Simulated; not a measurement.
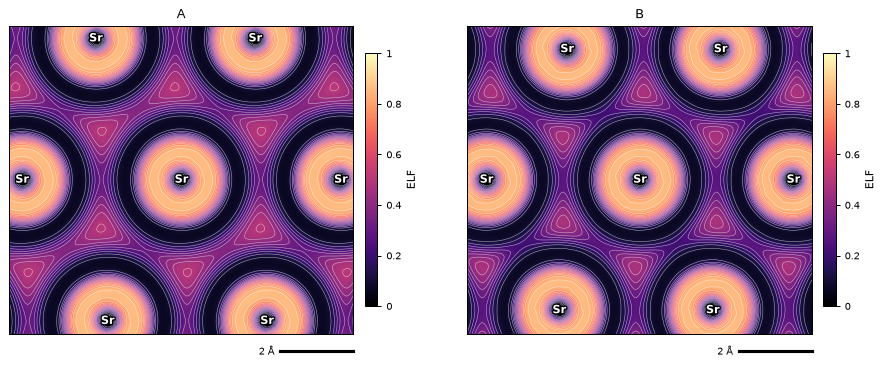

Sr. The electron localisation function of two cells that differ in size and shape, on the (001) plane of each (indices in the axes of the calculation cell), at one length scale and on one colour scale: A has 60.5 Å³ an atom and B 50.8.

Space group I4/mmm.

The calculation used DFT PBE, scalar-relativistic, plane waves, PAW.

> What changes from the larger cell to the smaller?

From the larger cell to the smaller, the shortest Sr–Sr contact goes from 4.36 to 4.09 Å, and the density at its midpoint from 0.04 to 0.05 e/Å³, the ELF there from 0.30 to 0.20; the pressure goes from −1.0 to 1.0 GPa.

Time and hardware: of two timed runs behind this (PBE single point), the shorter needed 7.8 s of wall time and the longer 9.9 s, on one thread of Arm Neoverse V1. Shared hosts; development build.
